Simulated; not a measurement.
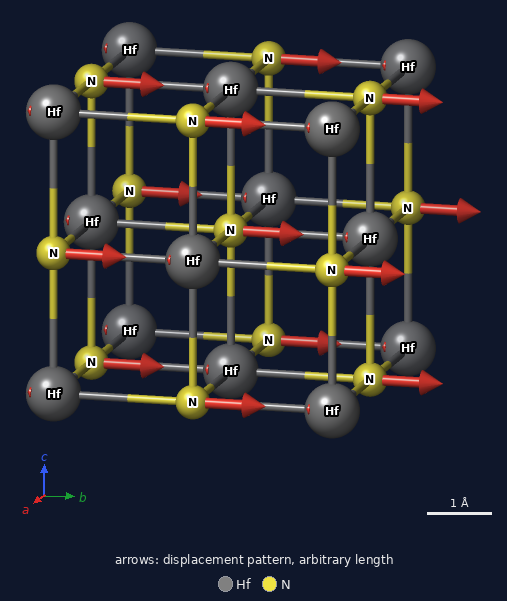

One vibrational mode of a crystal of HfN relaxed at −3 GPa at the zone centre. The red arrows give the relative displacements of the atoms. The picture is a ball-and-stick view of the conventional cell (4 times the calculation's cell), seen slightly off an axis. Lengths and directions refer to the drawn axes.

All numbers below come from an electronic-structure code, DFT PBE, scalar-relativistic, plane waves, PAW.

The input:
```yaml
crystal:
  lattice:
    - [0.0, 2.2832649688, 2.2832649688]
    - [2.2832649688, 0.0, 2.2832649688]
    - [2.2832649688, 2.2832649688, 0.0]
  atoms:
    - { symbol: Hf, position: [0.0, 0.0, 0.0] }
    - { symbol: "N", position: [0.5, 0.5, 0.5] }
basis:
  ecutwfc: 420
kpoints:
  mp_grid: { grid: [16, 16, 16] }
hamiltonian:
  xc: pbe
scf:
  occupations: { method: fermi_dirac, width: 0.15 }
output:
  eigenvalues: true
phonons:
  method: dfpt
  eigenvectors: true
```

Run as
```bash
dft run input.yaml --threads 1 --pin off --max-ram 3072MiB --backend cpu --events-out ev --progress --plain --runs-dir out
```

The frequencies depend somewhat on the k-mesh and the smearing.

Question: Describe the mode and give its frequency.

Answer: This is the T₁u mode (triply degenerate; one member of the set is drawn) at 466 cm⁻¹, the only optical level, infrared-active by symmetry. The N sublattice moves against the Hf sublattice, along b; it stretches short Hf–N bonds (2.28 Å); the kinetic energy is shared as N 93 %, Hf 7 %. In this calculation the crystal has no gap, so free carriers would screen its infrared response.

Timing: the PBE phonon run behind this needed 53 s of wall time on one thread of Intel Xeon Platinum 8375C (Ice Lake), with a peak memory of 0.86 GiB. The host was shared with other jobs. The program was a development build.
